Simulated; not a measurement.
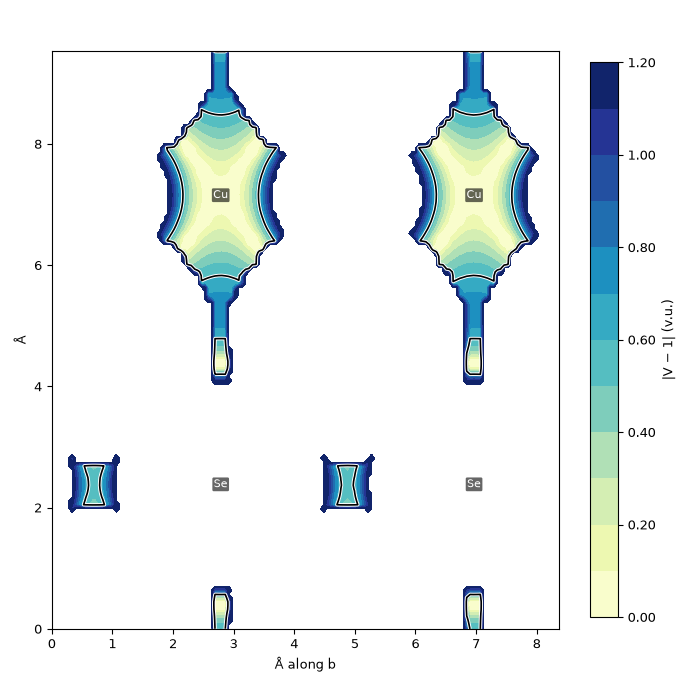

Bond-valence mismatch |V − 1| for Cu+ in KCuSe (P6_3/mmc) on the section x = 0.333 (parallel to b and c; the dashed line is one cell); the black line is the 0.6 v.u. contour, and values above the scale's top are cut off.

At each point the valence sum V of a Cu+ ion is computed from the anions within 5 Å (s = exp((R0 − d)/b), R0 fitted to published crystal structures with b = 0.37 Å; R0: Cu+–Se 1.987 Å). Points too close to the other cations are excluded (2.3 Å from K). The other Cu+ ions are ignored. This is an empirical screen for pathways, not an energy calculation.

Origin of the cell: a calculation's input that goes back to an entry of the Crystallography Open Database (an earlier step may have relaxed or displaced it).

```
CELL_PARAMETERS angstrom
4.18000 0.00000 0.00000
-2.09000 3.61999 0.00000
0.00000 0.00000 9.54000
ATOMIC_POSITIONS crystal
K 0.00000 0.00000 0.00000
K 0.00000 0.00000 0.50000
Cu 0.33333 0.66667 0.75000
Cu 0.66667 0.33333 0.25000
Se 0.33333 0.66667 0.25000
Se 0.66667 0.33333 0.75000
```

### In the whole crystal, how are the regions below 0.6 v.u. connected (counting the regions that come within 0.6 Å of a Cu site)?

The regions form a two-dimensional network in layers parallel to (001).

### At which mismatch do paths open?

From a mismatch of about 0.45 v.u. the regions form a two-dimensional network in layers parallel to (001). No third dimension opens below 0.7 v.u. These are grid estimates, good to about 0.1 v.u.

### What is the valence sum at the Cu sites themselves?

0.95 v.u., against the formal 1.

Timing: the r2SCAN single point behind this (6 atoms in its input) needed 47 s of wall time on one thread (processor not recorded). The program was a development build.
